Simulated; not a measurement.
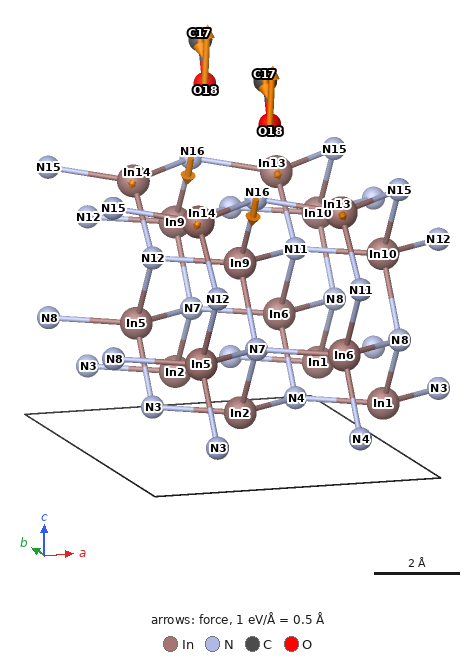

Starting geometry of a slab of composition In8CN8O (cut from the F-43m phase) with the computed forces as orange arrows. The picture is a ball-and-stick view of the 1 × 2 repeat of the cell, outlined in the plane, without the vacuum (origin shifted), seen slightly off an axis.

Case: 1 CO a cell, tilted, over a bridge In-In site. The slab is the (1 1 0) face of InN with CO on it. 8 atoms are held fixed.

Level of theory: DFT PBE+D3(BJ), scalar-relativistic, plane waves, PAW. Settings: plane-wave cutoff 420 eV; k-point mesh 3 × 4 × 1; occupations gaussian; smearing width 0.1 eV; no spin polarisation; dipole correction; atoms relaxed in a fixed cell; force threshold 0.04 eV/Å; at most 100 steps.

### Is this structure relaxed? If not, where do the atoms go?

It isn't relaxed: the largest force vector, on O18, is 2.84 eV/Å. The final displacements have little in common with the starting forces (cosine between the two patterns 0.07). The energy falls by 1.008 eV per cell of the calculation in 44 accepted moves (48 points after the start). The largest force component left free by the constraints goes from 2.8 to 0.031 eV/Å. The line search rejected the trial steps at points 13, 17, 21 of the run, counted from 0. 1 step only repeated the SCF at the same geometry. The forces were under the threshold at step 10 (counted from 0), but the run went on from there. The atom that moves furthest is C17 (3.17 Å at 67° to the normal (−c side)). By element the largest moves are C 3.17 Å, O 3.06 Å, In 0.07 Å, N 0.03 Å. The cell doesn't change. Near-neighbour distances that change, for instance: In14–C17 5.660 → 2.717 Å, In5–N12 2.215 → 2.196 Å, C17–O18 1.150 → 1.135 Å, In10–N11 2.156 → 2.163 Å. Bond angles that change, for instance: N15–In14–N16 117.0° → 113.4°.

Limits of the set-up: the periodic images lie only 5.0 Å apart, so the values are limited by the cell's size.

Run time: the PBE+D3(BJ) relaxation behind this (18 atoms in its input) took 21 min on 4 threads of Arm Neoverse V1, with a peak memory of 2 GiB. Launch command: `dft run input.yaml --threads 4 --pin off --max-ram 10240MiB --backend cpu --events-out ev --progress --plain --runs-dir out`. The host was shared with other jobs. The program was a development build.
